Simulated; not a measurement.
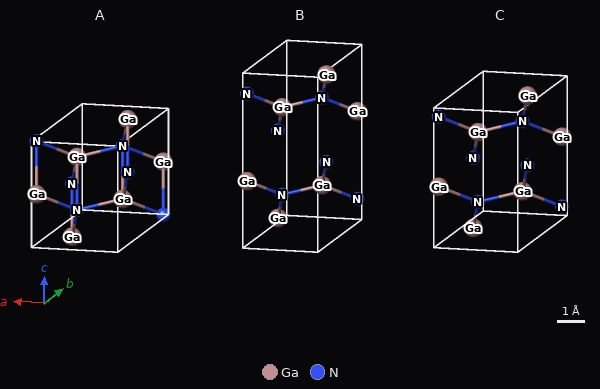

3 geometries from one relaxation of a crystal of GaN (a generated structure, set up in P6_3/mmc) (coarse preliminary run), in shuffled order. Style: ball-and-stick. Shown: the cell of the calculation, from a free direction.

Case: B → Ga on all its sites, cell and atoms relaxed.

Computed with an electronic-structure code, DFT r2SCAN, scalar-relativistic, plane waves, PAW. (plane-wave cutoff 500 eV; k-point mesh 12 × 12 × 4; occupations gaussian; smearing width 0.1 eV; no spin polarisation; cell and atoms relaxed; force threshold 0.05 eV/Å; at most 60 steps)

Q: Order the frames from highest to lowest energy.

A: B, C, A. They are steps 0, 5, 12, at +3.957 eV per cell of the calculation, +0.374 eV per cell of the calculation relative to the last. The energy falls by 3.957 eV per cell of the calculation in 11 accepted moves (12 points after the start). All forces vanish by symmetry, so only the cell relaxes. Pressure: 65.78 GPa at the start and 0.28 GPa at the end. At 1 point the geometry stayed and the basis and grid were re-selected for the new cell (energy shift of 11.2 meV per cell of the calculation at most each time). The atoms keep their places relative to the cell (all moves are under 0.005 Å). The drawn cell changes as follows: a = b 2.865 → 3.295 Å (+15.0 %), c 7.876 → 4.773 Å (−39.4 %); the volume changes by −19.9 %. Near-neighbour distances that change, for instance: Ga–N 3.938 → 2.386 Å, Ga–N 1.654 → 1.902 Å. The space group stays P6_3/mmc (No. 194). Cost: 2.6 min on 1 thread of Oxide Virtual Turin-like Processor (Zen 5) (shared host), peak memory 0.58 GiB.

Limits of the set-up: without a dispersion correction the spacing of layers or molecules that only dispersion holds together is unreliable.
